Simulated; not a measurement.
# InPd (Pm-3m): a series of runs

One crystal, InPd, is run at these levels: r2SCAN; tasks: single point, equation of state.

Program: an electronic-structure code. These are calculated values, not measurements. Logs are shortened: lines on timing, memory, paths and dates and some standing lists are left out, and cuts for length are marked.

### Step 1. The crystal as given

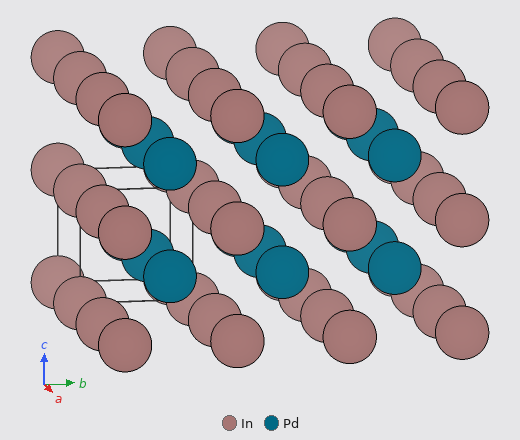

The structure, seen slightly off an axis (indium brown, palladium blue).

The cell comes from a database or a generator and needn't be the stable form of this composition.

### Step 2. Single point, r2SCAN, 16.46 Å³/atom (volume scaled by 0.94)

input.yaml reads:

```yaml
crystal:
  lattice:
    - [3.2050928798, 0.0, 0.0]
    - [0.0, 3.2050928798, 0.0]
    - [0.0, 0.0, 3.2050928798]
  atoms:
    - { symbol: In, position: [0.0, 0.0, 0.0] }
    - { symbol: Pd, position: [0.5, 0.5, 0.5] }
hamiltonian:
  xc: r2scan
  pseudopotentials: { kind: paw }
kpoints:
  mp_grid: { grid: [8, 8, 8] }
scf:
  occupations: { method: fermi_dirac, width: 0.05 }
output:
  forces: true
  stress: true
  eigenvalues: true
  write_density: true
  write_potential: true
  elf: true
  volumetric_format: npy
```

Potentials or basis: built-in PAW.

Started as:

```sh
$ dft run input.yaml --threads 2 --pin off --max-ram 5632MiB --backend cpu --events-out ev --progress --plain --runs-dir out
```

Log:

```text
Warning: RAYON_NUM_THREADS=2 ignored (pool sized by the plan → 2); use --threads N
Engine: dft, x86_64-unknown-linux-gnu
Pseudopotentials: kind: paw
Pseudopotential: In, paw, valence charge 13, recommended cutoff 500 eV (meta_gga), In.paw
Pseudopotential: Pd, paw, valence charge 18, recommended cutoff 500 eV (meta_gga), Pd.paw
Functional definition: r2SCAN
  parameter k0 = 0.174
  parameter k1 = 0.065
  parameter a1 = 4.9479
  exchange = r2scan_x(k0 = k0, k1 = k1, a1 = a1)
  correlation = r2scan_c
Crystal: 2 atoms, lattice volume = 32.925 Å³
Basis set: ecut = 500 eV, 847 PW (Γ), exchange–correlation on 96×96×96 points (64 copies of the dense FFT grid, shifted against one another)
Bands: 20, of which v1, the nominal top of the filled ones, is band 16 counted from 1 (15 counted from 0)
Symmetry: 48 space group operations
Space group: Pm-3m (ITA 221), of the structure as read, at distance tolerance 3.2e-5 Å
k-points: 35 of 512
Non-local potential: In, projectors of the file, l = 0: 2, l = 1: 2, l = 2: 2, l = 3: 2
Non-local potential: Pd, projectors of the file, l = 0: 2, l = 1: 2, l = 2: 2, l = 3: 1
PAW form: soft (Blöchl's): semilocal exchange-correlation on the pseudo side does not see the compensation charge
PAW frozen core: In, regenerated for the run's functional (the file was generated under x = pbe(κ = 0.804, μ = 0.2195149727645171), c = pbe(β = 0.06672455060314922))
PAW frozen core: Pd, regenerated for the run's functional (the file was generated under x = pbe(κ = 0.804, μ = 0.2195149727645171), c = pbe(β = 0.06672455060314922))
PAW one-centre angular grid: In, 590 points (default); XC on 289 of its mesh's 2783 points in the sphere
PAW one-centre angular grid: Pd, 590 points (default); XC on 160 Gauss nodes
Initial density: superposition of atomic densities (neutral atoms: chi_scale 0, normalization atom), corrected by the library's trained network
Initial wavefunctions: pseudopotential atomic-orbital guess
Functional: x = r2scan, c = r2scan; τ floored in thin density (d = 2e-4 eV/Å³)
SCF iter   1: F=—  HF=-12598.652225 eV  |F-HF|=—  |Δ(HF+E_count)|=         —  Δρ=1.33e-2  dr2=4.52e-2  dr2_τ=1.37e-2  ethr=1.77e-3  ⟨swp⟩=5.7  Hψ=3212  notcnv=0
preconditioner: auto → none  [insulator: Δε(μ)=0.451 eV  Ē_g=15.838 eV  σ=0.050 eV  W_gap=0.63  n_scr=6 (ndim 8)  ℏωp=31.0 eV  f_vac=0.000  D(μ)=1.31/eV (n_scr^D=6)  ε∞_Penn≈4.8]
SCF iter   2: F=—  HF=-12598.659977 eV  |F-HF|=—  |Δ(HF+E_count)|=   7.75e-3  Δρ=9.58e-3  dr2=2.36e-2  dr2_τ=2.34e-3  ethr=1.46e-4  ⟨swp⟩=2.1  Hψ=1322  notcnv=0  defer=10
SCF iter   3: F=—  HF=-12598.655051 eV  |F-HF|=—  |Δ(HF+E_count)|=   4.93e-3  Δρ=3.40e-3  dr2=2.74e-3  dr2_τ=2.39e-4  ethr=7.62e-5  ⟨swp⟩=2.0  Hψ=1034  notcnv=0  defer=10
SCF iter   4: F=—  HF=-12598.654524 eV  |F-HF|=—  |Δ(HF+E_count)|=   5.27e-4  Δρ=1.10e-3  dr2=1.66e-4  dr2_τ=7.85e-6  ethr=8.83e-6  ⟨swp⟩=1.5  Hψ=766  notcnv=0  defer=10
SCF iter   5: F=—  HF=-12598.654515 eV  |F-HF|=—  |Δ(HF+E_count)|=   9.39e-6  Δρ=2.33e-4  dr2=5.16e-6  dr2_τ=9.78e-7  ethr=5.36e-7  ⟨swp⟩=2.5  Hψ=1151  notcnv=0  defer=10
SCF iter   6: F=—  HF=-12598.654525 eV  |F-HF|=—  |Δ(HF+E_count)|=   1.01e-5  Δρ=3.37e-5  dr2=1.73e-7  dr2_τ=2.41e-8  ethr=1.67e-8  ⟨swp⟩=2.2  Hψ=1053  notcnv=0  defer=10
SCF iter   7: F=-12598.654525 eV  HF=-12598.654525 eV  |F-HF|=1.55e-9  |Δ(HF+E_count)|=   1.30e-7  Δρ=1.04e-5  dr2=2.28e-8  dr2_τ=6.35e-10  ethr=3.23e-10  ⟨swp⟩=9.5  Hψ=4475  notcnv=0
SCF 1 converged in 7 iterations: F = -12598.654525 eV  dr2 = 2.28e-8
SCF converged after 7 iterations
Free energy (F): -12598.654525 eV
Harris-Foulkes:  -12598.654525 eV  (|F-HF|=1.55e-9)
Internal energy: -12598.644931 eV  (E = F + TS)
E sigma→0 (E₀):  -12598.649728 eV
Entropy (-TS):   -0.009594 eV (-4.797 meV/atom)
Fermi energy:    17.932009 eV
--- Per-component energies (eV) ---
  E_band       = -133.870770
  E_kinetic    = 764.053785
  E_local      = -2782.022657  (includes V_loc(G=0)·N_el)
  E_nonlocal   = 586.168580
  E_hartree    = 1139.914207
  E_xc         = -362.966844
  E_vxc        = -342.321490  (∫ρ·V_xc dr)
  E_paw        = -7959.035704  (= ΣΔE_a)
  E_vpaw       = -664.502104  (= ΣTr[D̂ρ^β])
  E_aug_tail   = 0.000118  (compensation charges beyond the density's cutoff)
  E_vtau       = 24.918395  (kinetic-family band-sum trace: ∫τ·v_τ [+ j·A + Jᵃ·Aᵃ] dr)
  E_ewald      = -3985.269875
  E_core_change = 0.513459  (= ΣΔE_core)
  E_smearing   = -0.009594  (= −TS)
  E_closure    = -0.000000  (closes the sum)
  Σ components = -12598.654525   (vs F -12598.654525, Δ=0.00e0)
--- Forces (eV/Å), atoms counted from 1 ---
  atom   1  In    -0.00000000    -0.00000000     0.00000000
  atom   2  Pd     0.00000000     0.00000000     0.00000000
  max |Σ_I F_I| component: 3.02e-29 eV/Å
--- Stress (GPa, compression-positive) ---
        8.933597       0.000000       0.000000
        0.000000       8.933597       0.000000
       -0.000000       0.000000       8.933597
  P = ⅓ Tr σ = 8.9336 GPa (89.336 kbar)
--- Band table (eV; the first three rows and the last of 35) ---
  k-point 0: bands = ["-69.1224", "-34.0395", "-34.0395", "-34.0395", "2.2404", "2.2404", "2.7510", "2.7510", "2.7510", "7.0564", "13.6733", "13.6733", "15.4508", "15.4508", "15.4508", "22.6666", "22.6666", "22.6666", "29.0169", "29.3734"]
  k-point 1: bands = ["-69.1220", "-34.0461", "-34.0390", "-34.0390", "2.2518", "2.3037", "2.7323", "2.7323", "2.7571", "7.3308", "13.6723", "13.7167", "15.2467", "15.2467", "15.4366", "21.0780", "23.2140", "23.2140", "29.1587", "29.2461"]
  k-point 2: bands = ["-69.1211", "-34.0623", "-34.0379", "-34.0379", "2.2795", "2.4555", "2.6873", "2.6873", "2.7718", "8.1468", "13.6545", "13.6699", "14.8196", "14.8196", "15.4020", "18.6276", "24.6658", "24.6658", "28.9200", "29.1836"]
  k-point 34: bands = ["-69.1154", "-34.0764", "-34.0764", "-34.0764", "2.4196", "2.4196", "2.4196", "3.0115", "3.0115", "12.4977", "12.4977", "12.4977", "16.1240", "16.1240", "18.5720", "22.0940", "22.0940", "22.0940", "22.8700", "22.8700"]
```

It took 3 s on 2 threads of AMD EPYC (Zen 3), shared host; peak memory 0.41 GiB.

Results:

| Item | Value |
| --- | --- |
| Free energy | -12598.6545 eV |
| Pressure | 8.9 GPa |
| Band gap on the k mesh | none (metal or under the smearing width) |

### Step 3. Single point, r2SCAN, 16.81 Å³/atom (volume scaled by 0.96)

input.yaml reads:

```yaml
crystal:
  lattice:
    - [3.2276647001, 0.0, 0.0]
    - [0.0, 3.2276647001, 0.0]
    - [0.0, 0.0, 3.2276647001]
  atoms:
    - { symbol: In, position: [0.0, 0.0, 0.0] }
    - { symbol: Pd, position: [0.5, 0.5, 0.5] }
hamiltonian:
  xc: r2scan
  pseudopotentials: { kind: paw }
kpoints:
  mp_grid: { grid: [8, 8, 8] }
scf:
  occupations: { method: fermi_dirac, width: 0.05 }
output:
  forces: true
  stress: true
  eigenvalues: true
```

Potentials or basis: built-in PAW.

Started as:

```sh
$ dft run input.yaml --threads 2 --pin off --max-ram 5632MiB --backend cpu --events-out ev --progress --plain --runs-dir out
```

It took 2.6 s on 2 threads of AMD EPYC (Zen 3), shared host; peak memory 0.4 GiB.

The run converged. Its results:

| Quantity | Value |
| --- | --- |
| Free energy | -12598.6856 eV |
| Pressure | 5.4 GPa |
| Band gap on the k mesh | none (metal or under the smearing width) |

### Step 4. Single point, r2SCAN, 17.16 Å³/atom (volume scaled by 0.98)

input.yaml, as its differences from that of step 3:

```diff
@@ -2,5 +2,5 @@
   lattice:
-    - [3.2276647001, 0.0, 0.0]
-    - [0.0, 3.2276647001, 0.0]
-    - [0.0, 0.0, 3.2276647001]
+    - [3.2499251601, 0.0, 0.0]
+    - [0.0, 3.2499251601, 0.0]
+    - [0.0, 0.0, 3.2499251601]
   atoms:
@@ -19 +19,5 @@
   eigenvalues: true
+  write_density: true
+  write_potential: true
+  elf: true
+  volumetric_format: npy
```

Started as:

```sh
$ dft run input.yaml --threads 2 --pin off --max-ram 5632MiB --backend cpu --events-out ev --progress --plain --runs-dir out
```

It took 2.9 s on 2 threads of AMD EPYC (Zen 3), shared host; peak memory 0.41 GiB.

The run converged. Its results:

```
Free energy            : -12598.7020 eV
Pressure               : 2.2 GPa
Band gap on the k mesh : none (metal or under the smearing width)
```

### Step 5. Single point, r2SCAN, 17.51 Å³/atom

input.yaml reads:

```yaml
crystal:
  lattice:
    - [3.27188478, 0.0, 0.0]
    - [0.0, 3.27188478, 0.0]
    - [0.0, 0.0, 3.27188478]
  atoms:
    - { symbol: In, position: [0.0, 0.0, 0.0] }
    - { symbol: Pd, position: [0.5, 0.5, 0.5] }
hamiltonian:
  xc: r2scan
  pseudopotentials: { kind: paw }
kpoints:
  mp_grid: { grid: [8, 8, 8] }
scf:
  occupations: { method: fermi_dirac, width: 0.05 }
output:
  forces: true
  stress: true
  eigenvalues: true
```

Started as:

```sh
$ dft run input.yaml --threads 2 --pin off --max-ram 5632MiB --backend cpu --events-out ev --progress --plain --runs-dir out
```

Run time: 2.4 s. Hardware: 2 threads of AMD EPYC (Zen 3), shared host; peak memory 0.41 GiB.

The run converged. Its results:

* Free energy: -12598.7054 eV
* Pressure: -0.6 GPa
* Band gap on the k mesh: none (metal or under the smearing width)

### Step 6. Single point, r2SCAN, 17.86 Å³/atom (volume scaled by 1.02)

input.yaml, as its differences from that of step 5:

```diff
@@ -2,5 +2,5 @@
   lattice:
-    - [3.27188478, 0.0, 0.0]
-    - [0.0, 3.27188478, 0.0]
-    - [0.0, 0.0, 3.27188478]
+    - [3.2935535226, 0.0, 0.0]
+    - [0.0, 3.2935535226, 0.0]
+    - [0.0, 0.0, 3.2935535226]
   atoms:
```

Potentials or basis: built-in PAW.

Started as:

```sh
$ dft run input.yaml --threads 2 --pin off --max-ram 5632MiB --backend cpu --events-out ev --progress --plain --runs-dir out
```

Run time: 3.2 s. Hardware: 2 threads of AMD EPYC (Zen 3), shared host; peak memory 0.41 GiB.

Results (log left out):

| Item | Value |
| --- | --- |
| Free energy | -12598.6974 eV |
| Pressure | -3.0 GPa |
| Band gap on the k mesh | none (metal or under the smearing width) |

### Step 7. Single point, r2SCAN, 18.21 Å³/atom (volume scaled by 1.04)

input.yaml, as its differences from that of step 6:

```diff
@@ -2,5 +2,5 @@
   lattice:
-    - [3.2935535226, 0.0, 0.0]
-    - [0.0, 3.2935535226, 0.0]
-    - [0.0, 0.0, 3.2935535226]
+    - [3.3149408331, 0.0, 0.0]
+    - [0.0, 3.3149408331, 0.0]
+    - [0.0, 0.0, 3.3149408331]
   atoms:
@@ -19 +19,5 @@
   eigenvalues: true
+  write_density: true
+  write_potential: true
+  elf: true
+  volumetric_format: npy
```

Started as:

```sh
$ dft run input.yaml --threads 2 --pin off --max-ram 5632MiB --backend cpu --events-out ev --progress --plain --runs-dir out
```

It took 3.5 s on 2 threads of AMD EPYC (Zen 3), shared host; peak memory 0.42 GiB.

It converged, with:

* Free energy: -12598.6794 eV
* Pressure: -5.2 GPa
* Band gap on the k mesh: none (metal or under the smearing width)

### Step 8. Single point, r2SCAN, 18.56 Å³/atom (volume scaled by 1.06)

input.yaml reads:

```yaml
crystal:
  lattice:
    - [3.3360556752, 0.0, 0.0]
    - [0.0, 3.3360556752, 0.0]
    - [0.0, 0.0, 3.3360556752]
  atoms:
    - { symbol: In, position: [0.0, 0.0, 0.0] }
    - { symbol: Pd, position: [0.5, 0.5, 0.5] }
hamiltonian:
  xc: r2scan
  pseudopotentials: { kind: paw }
kpoints:
  mp_grid: { grid: [8, 8, 8] }
scf:
  occupations: { method: fermi_dirac, width: 0.05 }
output:
  forces: true
  stress: true
  eigenvalues: true
```

Started as:

```sh
$ dft run input.yaml --threads 2 --pin off --max-ram 5632MiB --backend cpu --events-out ev --progress --plain --runs-dir out
```

Run time: 2.7 s. Hardware: 2 threads of AMD EPYC (Zen 3), shared host; peak memory 0.42 GiB.

Results (log left out):

```yaml
Free_energy: -12598.6526 eV
Pressure: -7.0 GPa
Band_gap_on_the_k_mesh: none (metal or under the smearing width)
```

### Step 9. Equation of state, r2SCAN

Potentials or basis: built-in PAW.

This step only gathers the single runs of the series.

What came out:

```
Equilibrium volume                      : 17.44 Å³/atom
Bulk modulus                            : 133 GPa
Pressure derivative of the bulk modulus : 5.4
```

Energy against volume, from the lowest point:
| volume (Å³/atom) | energy (meV/atom) |
| --- | --- |
| 16.462 | 25.44 |
| 16.813 | 9.90 |
| 17.163 | 1.72 |
| 17.513 | 0.00 |
| 17.863 | 4.02 |
| 18.214 | 13.01 |
| 18.564 | 26.40 |

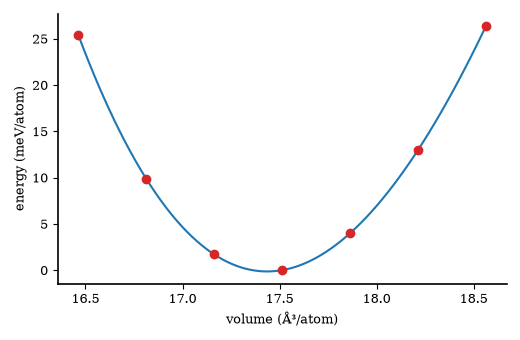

Energy against volume with the fitted curve.

Caveat: the PAW data sets were made with another functional, which shifts forces and pressure a little. Zero-point motion and thermal expansion aren't in these numbers.
